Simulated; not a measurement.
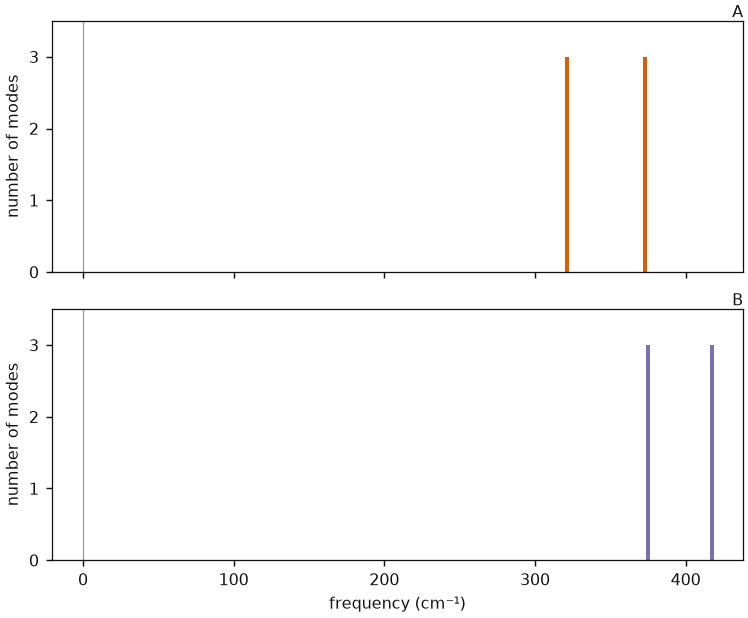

The figure compares two calculations of the zone-centre optical phonon frequencies (the three acoustic modes are left out). The first is for CaF₂, space group Fm-3m (No. 225).

The given structure:
```
CELL_PARAMETERS angstrom
0.00000 2.61010 2.61010
2.61010 0.00000 2.61010
2.61010 2.61010 0.00000
ATOMIC_POSITIONS crystal
Ca 0.00000 0.00000 0.00000
F 0.25000 0.25000 0.25000
F 0.75000 0.75000 0.75000
```

Computed with an electronic-structure code: harmonic phonon frequencies at the zone centre with atoms at rest in the given cell, without the long-range term of polar modes, the three translations left out, imaginary frequencies are negative; plane waves with PAW datasets, Γ-centred k mesh. Level: LDA, no spin polarisation.

- wave cutoff: 420 eV
- k mesh: 8×8×8
- occupations: fixed
- pressure: 7 GPa
- phonon method: linear response

In the second, the cell is compressed by 6.9 % in volume, to 11.04 Å³/atom, with shape and atoms relaxed (pressure 18 GPa against 7).

Which of A and B is the second calculation, and what did the change do?

Answer. B. The highest mode rises from 373.3 to 417.3 cm⁻¹ (+12 %) and the lowest optical mode rises from 321.2 to 375.0 cm⁻¹ (+17 %). The shift of the highest mode amounts to a Grüneisen parameter of 1.56.

Time and hardware: two timed runs behind this (LDA phonon) took 25 s of wall time each, on one thread of Intel Xeon Platinum 8375C (Ice Lake). Launch command: `dft run input.yaml --threads 1 --pin off --max-ram 3072MiB --backend cpu --events-out ev --progress --plain --runs-dir out`. The hosts were shared, and the program was a development build.
